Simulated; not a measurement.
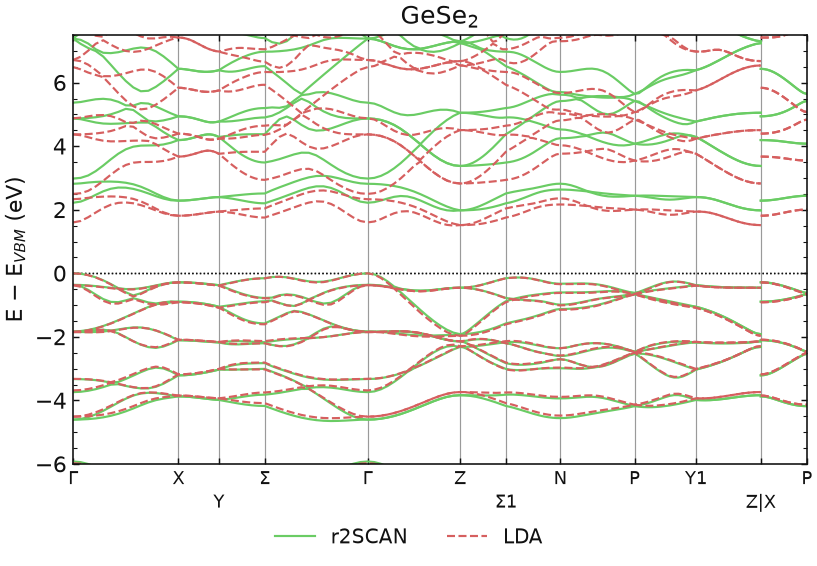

Band structures of GeSe₂, space group I-42d, 6 atoms in the primitive cell (a = 5.937 Å, c = 9.571 Å (tetragonal axes)), by two methods on the same cell. Each is counted from its own valence-band top.

How do the methods compare?

r2SCAN gives a gap of 1.97 eV along the path and LDA gives a gap of 1.50 eV along the path. Over the top 3 filled bands the two differ by 0.02 eV on average.

Settings. r2SCAN: built-in PAW, no spin polarisation, no spin-orbit coupling, 6×6×6 k mesh, 500 eV cutoff, Fermi-Dirac smearing of 0.05 eV. LDA: built-in PAW, no spin polarisation, no spin-orbit coupling, 6×6×6 k mesh, 420 eV cutoff, Fermi-Dirac smearing of 0.05 eV.

In reduced coordinates of the cell that was run, X is (0, 0, 0.5), Y is (−0.192, 0.192, 0.5), Σ is (−0.346, 0.346, 0.346), Z is (0.5, 0.5, −0.5), Σ1 is (0.346, 0.654, −0.346), N is (0, 0.5, 0), P is (0.25, 0.25, 0.25) and Y1 is (0.5, 0.5, −0.192). Spin-orbit coupling is left out, which matters for Se and Ge. The PAW data sets were made with another functional. LDA, GGA and most meta-GGA functionals understate gaps. The cell comes from a database of computed structures, and whether it is the stable form of this composition wasn't checked.

Wall times with 6 atoms in the input: r2SCAN band structure, 94 s; LDA band structure, 98 s. They ran on one thread of Intel Xeon at 2.3 GHz. The times give a sense of scale, and aren't a controlled comparison. The hosts were shared, so the times are rough. The program was a development build.
